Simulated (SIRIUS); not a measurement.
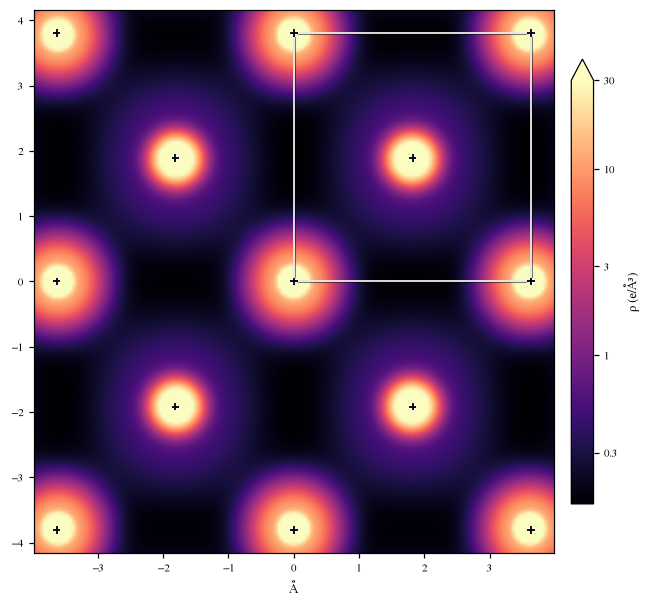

The total electron density on a plane through atoms (crosses mark nuclei in the plane).

All numbers below come from SIRIUS 7.12.0, Kohn-Sham DFT of a periodic cell, PBEsol, all-electron FP-LAPW.

Candidates:
A. Ge₂Mo, a = 3.32 Å, b = 3.32 Å, c = 8.19 Å, α = 90.00°, β = 90.00°, γ = 90.00°. Space group I4/mmm; a cell that goes back to a database of computed crystals (as listed there, or changed since), not necessarily the ambient phase.
B. Si, a = 4.74 Å, b = 4.74 Å, c = 2.66 Å, α = 90.00°, β = 90.00°, γ = 90.00°. Space group I4₁/amd; a cell that goes back to a database of computed crystals (as listed there, or changed since), not necessarily the ambient phase.
C. TiSi, a = 4.24 Å, b = 3.63 Å, c = 3.80 Å, α = 90.00°, β = 90.00°, γ = 90.00°. Space group P1; a cell that goes back to a database of computed crystals (as listed there, or changed since), not necessarily the ambient phase.

Which candidate gave the map?

Candidate C: TiSi on the (100) plane of the standardised cell, which holds Ti and Si. Ti–Si (2.64 Å): ρ at the midpoint is about 0.29 e/Å³.

Timing: 3 timed runs behind this (PBEsol single point; inputs of 2 to 3 atoms) needed 39 s to 2.8 min of wall time each, on one thread of Arm Neoverse V1 or Arm Neoverse V2. The hosts were shared with other jobs.
